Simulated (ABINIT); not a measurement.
System: a single 1H layer of MoTe2, 3 atoms in the cell.

```xyz
3
Lattice="3.5602 0.0000 0.0000 -1.7801 3.0833 0.0000 0.0000 0.0000 17.5241" Properties=species:S:1:pos:R:3 pbc="T T T"
Te    0.0000    2.0555    1.7900
Te    0.0000    2.0555   15.7341
Mo    0.0000    0.0000    0.0000
```

Computed with ABINIT: r2SCAN, JTH PAW PBE v2.0, no spin polarisation, no spin-orbit coupling, 9×9×2 k mesh, 490 eV cutoff, Fermi-Dirac smearing of 0.05 eV.

Predict the main features of the band structure. The path is Γ–M–K–Γ.

The bands leave a gap. The gap along this path is 1.12 eV and direct: both edges lie at K. The top valence level at K is a single band, not degenerate (spin aside). The top valence band spans 0.9 eV and the lowest conduction band 2.0 eV. The direct gaps are 1.12 eV at K, 3.55 eV at Γ and 1.96 eV at M.

Meta-GGAs are numerically delicate in the vacuum of a slab. The PAW data sets were made with another functional. Spin-orbit coupling is left out, which matters for Te and Mo. LDA, GGA and most meta-GGA functionals understate gaps.

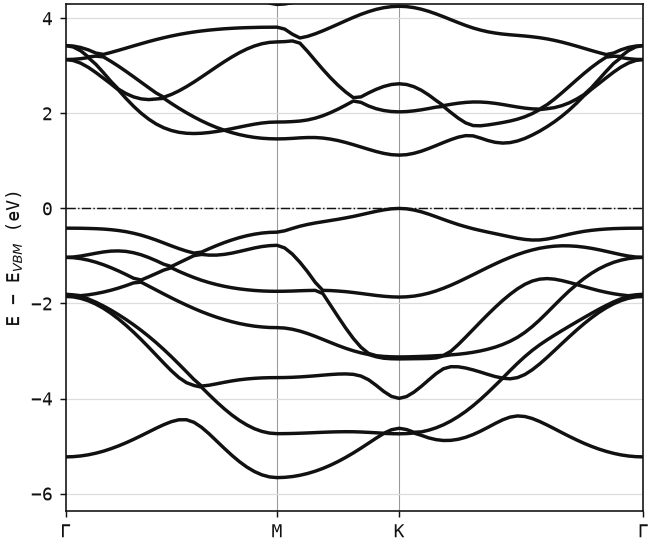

Band structure. Energies are counted from the top of the valence band.

Run time: a run of the r2SCAN band structure behind this (3 atoms in its input) took 29 min on one thread of AMD EPYC 7R43 (Zen 3). Command: `abinit run.abi > log 2>&1`. The host was shared with other jobs, which can slow a run.
